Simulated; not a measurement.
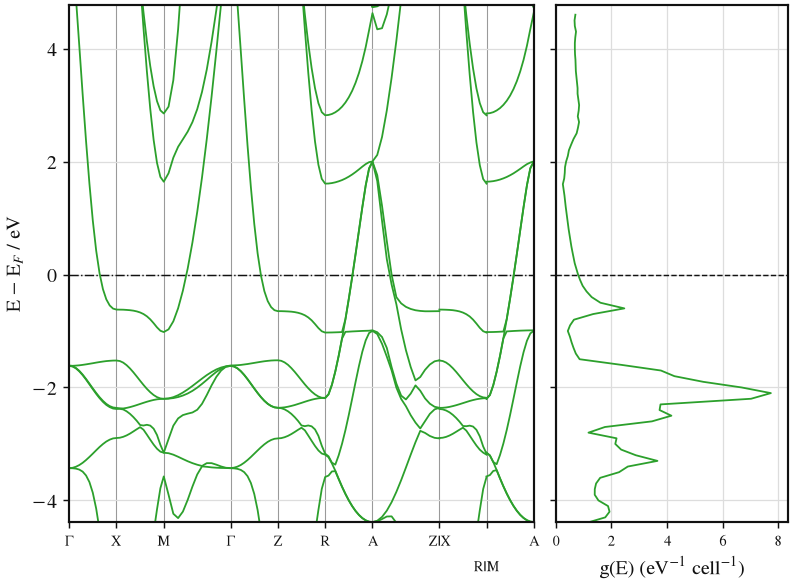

Band structure and density of states. Energies are counted from the Fermi level.

Question: Which system does the plot belong to?
A. CuO, space group Cccm (No. 66), 4 atoms in the cell; r2SCAN
B. SnO₂, space group I4_1/amd, 6 atoms in the cell; LDA
C. HfO₂, space group P1 (No. 1), 15 atoms in the cell; PBE
D. AlNi, space group P4/mmm, 2 atoms in the cell; r2SCAN, no spin polarisation

Answer: D. A metal: 2 bands cross the Fermi level along this path. Bands cross the Fermi level on Γ–X, M–Γ, Γ–Z, R–A, A–Z and M–A, and not on X–M, Z–R and X–R. A primitive tetragonal lattice: the path Γ–X–M–Γ–Z–R–A–Z|X–R|M–A runs through the special points of its Brillouin zone.

DFT r2SCAN, scalar-relativistic, plane waves, PAW, no spin polarisation, 16×16×14 k mesh, Gaussian smearing of 0.1 eV.

The run has no spin polarisation, so a magnetic state may lie lower.

Timing: 4 timed runs behind this (inputs of 2 to 15 atoms) needed 56 s to 9 min of wall time each, on 1 to 2 threads of various Intel Xeon processors. The hosts were shared, so the times are rough. The program was a development build.
